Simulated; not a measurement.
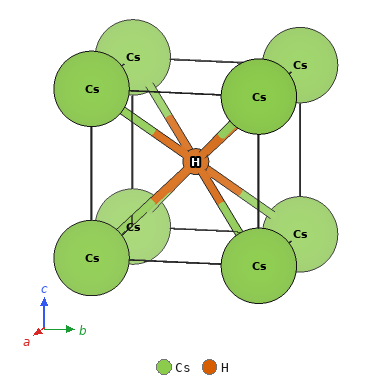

Crystal structure, ball-and-stick style, seen slightly off an axis. The edges of the conventional unit cell are marked.

Size of the cell: a = 3.85 Å, b = 3.85 Å, c = 3.85 Å, α = 90.00°, β = 90.00°, γ = 90.00°.

Sticks mark Cs–H up to 3.68 Å (cut-off distances).

### What is the chemical formula?

CsH. The cell holds 1 Cs, 1 H, counting shared atoms by their share.

### What space-group symmetry does the structure have?

Pm-3m (No. 221), with Cs on 1a and H on 1b.

### Which known structure type is this?

Caesium chloride (CsCl, B2) type.

### Describe the bonded network.

The bonds build a three-dimensional framework.

The initial geometry was a structure listed in the Materials Project. This is the structure after a relaxation with the program, DFT PBE, scalar-relativistic, plane waves, PAW.

Time and hardware: a run of the PBE cell relaxation behind this (2 atoms in its input) took 4.2 s of wall time on one thread of Arm Neoverse V1, with a peak memory of 0.29 GiB. The host was shared, so the time is rough. The program was a development build.
